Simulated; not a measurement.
```
CELL_PARAMETERS angstrom
4.20763 0.00000 0.00000
0.00000 4.20763 0.00000
0.00000 0.00000 4.20763
ATOMIC_POSITIONS crystal
Mg 0.00000 0.00000 0.00000
Mg 0.50000 0.50000 0.00000
Mg 0.50000 0.00000 0.50000
Mg 0.00000 0.50000 0.50000
O 0.50000 0.00000 0.00000
O 0.00000 0.50000 0.00000
O 0.00000 0.00000 0.50000
O 0.50000 0.50000 0.50000
```

Space group Fm-3m; a structure from a database of computed crystals, not necessarily the ambient phase.

Level of theory: Kohn-Sham DFT of a periodic cell, PBE with D3(BJ), built-in PAW.

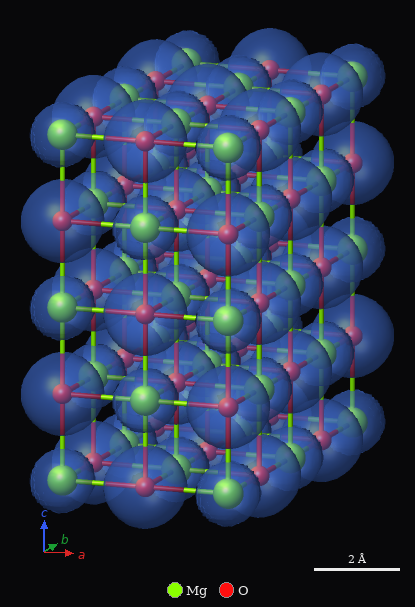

MgO. Isosurface of the valence pseudo-density at 0.4 e/Å³ (blue), seen slightly off an axis. Sticks mark near contacts.

Core electrons are frozen (PAW), and the valence fields are smoothed inside the atomic spheres.

What does this surface tell about the bonding?

At this value the density breaks into separate islands; it holds about 85 % of the electrons treated as valence (semicore included). It bridges none of the near contacts. It is pinched off along the shortest Mg–O (2.10 Å) contacts. On the grid the lowest density along these lines, outside the cores, is 0.28 e/Å³ (Mg–O, 2.10 Å).

Timing: the PBE+D3(BJ) cell relaxation behind this (2 atoms in its input) needed 1.8 s (wall time) on 2 threads of Intel Xeon 6975P-C (Granite Rapids), with a peak memory of 0.34 GiB. Command: `dft run input.yaml --threads 2 --pin off --max-ram 5632MiB --backend cpu --events-out ev --progress --plain --runs-dir out`. The host was shared, and the program was a development build.
